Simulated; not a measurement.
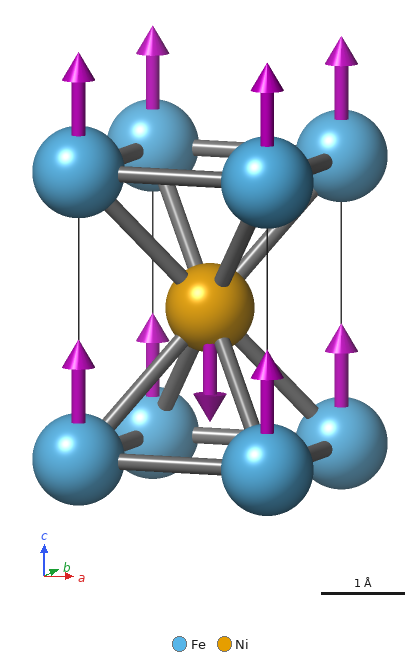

One vibrational mode of solid FeNi at the zone centre. The purple arrows are the displacements of the atoms (eigenvector over the root of the mass), of arbitrary overall length and sign. The picture is a ball-and-stick view of the cell of the calculation, seen slightly off an axis.

Computed with an electronic-structure code, DFT PBEsol, scalar-relativistic, plane waves, PAW. (plane-wave cutoff 420 eV; k-point mesh 16 × 16 × 12; occupations gaussian; smearing width 0.2 eV; collinear spin)

The frequencies depend somewhat on the k-mesh and the smearing.

Describe the mode and give its frequency.

Answer. This is the A₂u mode at 9.0 THz, the highest optical level, infrared-active by symmetry. The Fe sublattice moves against the Ni sublattice, along c; the kinetic energy is shared as Fe 51 %, Ni 49 %. In this calculation the crystal has no gap, so free carriers would screen its infrared response.

A run of the PBEsol phonon calculation behind this took 3.6 min of wall time on one thread of Arm Neoverse V2, with a peak memory of 1.7 GiB. The host was shared, and the program was a development build.
